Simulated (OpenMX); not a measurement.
## ScCu: 7 runs along one coordinate

System: ScCu (2 atoms in the cell).
Method: Kohn-Sham DFT of a periodic cell, PBE, OpenMX 2013 PBE set, no spin polarisation (OpenMX 3.8.5).

The 7 runs differ only in the geometry, by an even scaling of the cell at fixed fractional positions. The structure derives from an entry of the Crystallography Open Database.

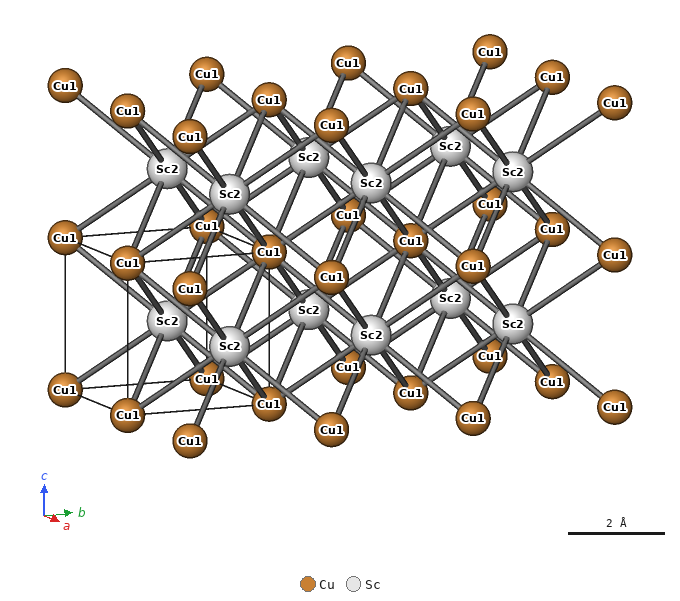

Figure 1. The structure of run 4 (ball-and-stick view of the cell of the calculation, repeated 2 × 3 × 2, seen slightly off an axis; atoms are numbered from 1 in the order of the input).

**Input of run 4**
```
System.CurrrentDirectory             ./
System.Name                          ScCu
DATA.PATH                            ./DFT_DATA13
level.of.stdout                      1
level.of.fileout                     0
Species.Number                       2
<Definition.of.Atomic.Species
  Cu  Cu6.0H-s3p2d2          Cu_PBE13H
  Sc  Sc7.0-s3p2d2           Sc_PBE13
Definition.of.Atomic.Species>

Atoms.Number                         2
Atoms.SpeciesAndCoordinates.Unit     FRAC
<Atoms.SpeciesAndCoordinates
    1  Cu    0.0000000000    0.0000000000    0.0000000000   9.500  9.500
    2  Sc    0.5000000000    0.5000000000    0.5000000000   5.500  5.500
Atoms.SpeciesAndCoordinates>

Atoms.UnitVectors.Unit               Ang
<Atoms.UnitVectors
     3.2560000000    0.0000000000    0.0000000000
     0.0000000000    3.2560000000    0.0000000000
     0.0000000000    0.0000000000    3.2560000000
Atoms.UnitVectors>

scf.XcType                           GGA-PBE
scf.SpinPolarization                 off
scf.ElectronicTemperature            580.226
scf.energycutoff                     500.0
scf.maxIter                          100
scf.EigenvalueSolver                 band
scf.Kgrid                            9 9 9
scf.Mixing.Type                      rmm-diisk
scf.Init.Mixing.Weight               0.05
scf.Min.Mixing.Weight                0.001
scf.Max.Mixing.Weight                0.3
scf.Mixing.History                   25
scf.Mixing.StartPulay                8
scf.criterion                        1.0e-8
scf.stress.tensor                    on
MD.Type                              nomd
```

Command:
```bash
openmx ScCu.dat -nt 1 > ScCu.std
```

Run 3 has the same physical settings and fractional positions; its lattice vectors (Å) are:
```
   3.234147    0.000000    0.000000
   0.000000    3.234147    0.000000
   0.000000    0.000000    3.234147
```

**Results, with one run withheld**

```tsv
run	volume per atom (Å³)	free energy per atom, from the lowest run given (meV)
1	16.224	29.21
2	16.569	15.31
3	16.914	?
4	17.259	0.68
5	17.604	0.00
6	17.950	2.51
7	18.295	8.40
```

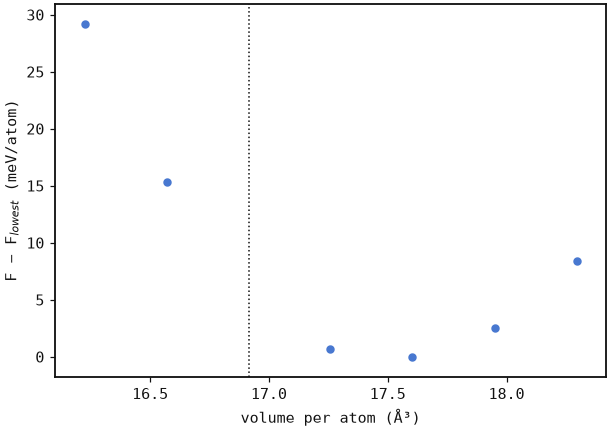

Figure 2. Free energy per atom of the runs given; the dotted line marks run 3.

Fit the runs given and predict run 3.

A cubic polynomial in V^(−2/3) (the Birch–Murnaghan form), fitted to the 6 runs given, misses them by at most 0.20 meV per atom. With x = V^(−2/3) − 0.14955 Å⁻², it reads F = 0.62547 + 1296.9 x + 4.8602e+05 x² − 8.6204e+05 x³ (meV per atom). At run 3 it gives 5.87 meV per atom, and the run itself gives 5.63. The fit has its minimum at 17.524 Å³ per atom, where V d²F/dV² gives 87.4 GPa: the bulk modulus at this level, since symmetry fixes the shape and the positions.

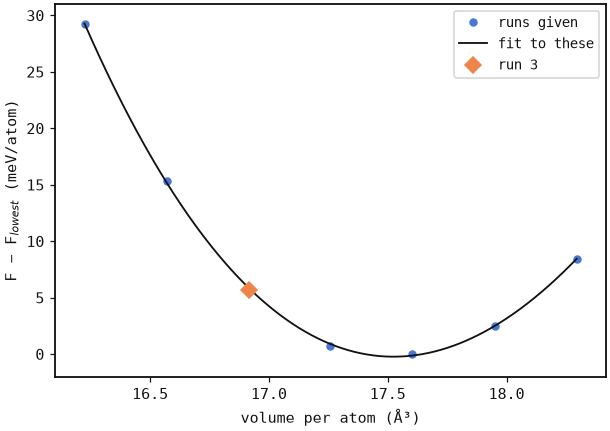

Figure 3. The fit and the withheld run.

**Some lines of the output (run 3)**
```
[...]
  Cell_Volume =    228.284156648802 (Bohr^3)
        Total energy (Hartree) at MD = 1
   kloop=0
   kloop=1
   kloop=364
```

Notes: With a small basis of atomic orbitals these values can differ much from converged plane-wave results.

Cost: 7 timed runs behind this (PBE single point; inputs of 2 atoms) took 77 to 95 s of wall time each (median 86 s), on one thread of Arm Neoverse V2. The hosts were shared, so the times are rough.
